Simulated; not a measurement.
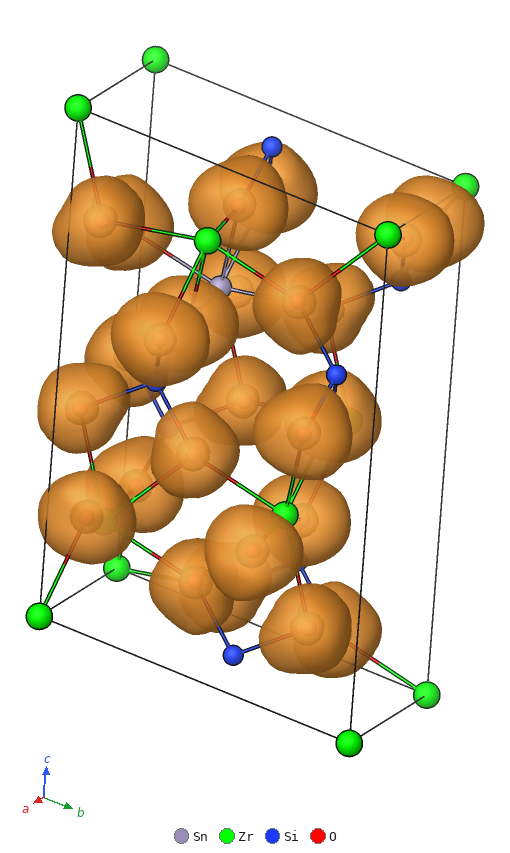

Zr5Si6SnO24 (cell with a defect). Isosurface of the ELF at 0.65 (orange), seen slightly off an axis. Only the valence region is drawn (cores and ρ < 0.01 e/Å³ removed). Sticks mark near contacts.

All numbers below come from DFT PBE, scalar-relativistic, plane waves, PAW.

In a PAW calculation such maps are meaningful between the atoms, not at the nuclei.

Q: Identify the bonds, lone pairs and shells in this picture.

A: The surface consists of 24 regions on O in which the atom's valence shell and bonds are merged, counted in one cell of 36 atoms. Regions shared between cells count once. Profiles from the grid: Si–O (1.64 Å): the ELF peaks at about 0.85 between the atoms, as expected for a shared but strongly polarised pair. Zr–O (2.15 Å): the ELF peaks at about 0.85 in the valence shell of O, 0.6 Å from its nucleus, and drops to about 0.15 between the two atoms: no localised pair shows between them.

Q: Metal or insulator at this level of theory?

A: It is gapped, with a Kohn–Sham gap of 3.0 eV at the computed k-points (the band edges may lie off the mesh, which would make the gap smaller).

Timing: the PBE relaxation behind this (36 atoms in its input) took 14 s of wall time on 8 threads of Arm Neoverse V1, with a peak memory of 1.5 GiB. Launch command: `dft run input.yaml --threads 8 --pin off --max-ram 16384MiB --backend cpu --events-out ev --progress --plain --runs-dir out`. The host was shared with other jobs. The program was a development build.
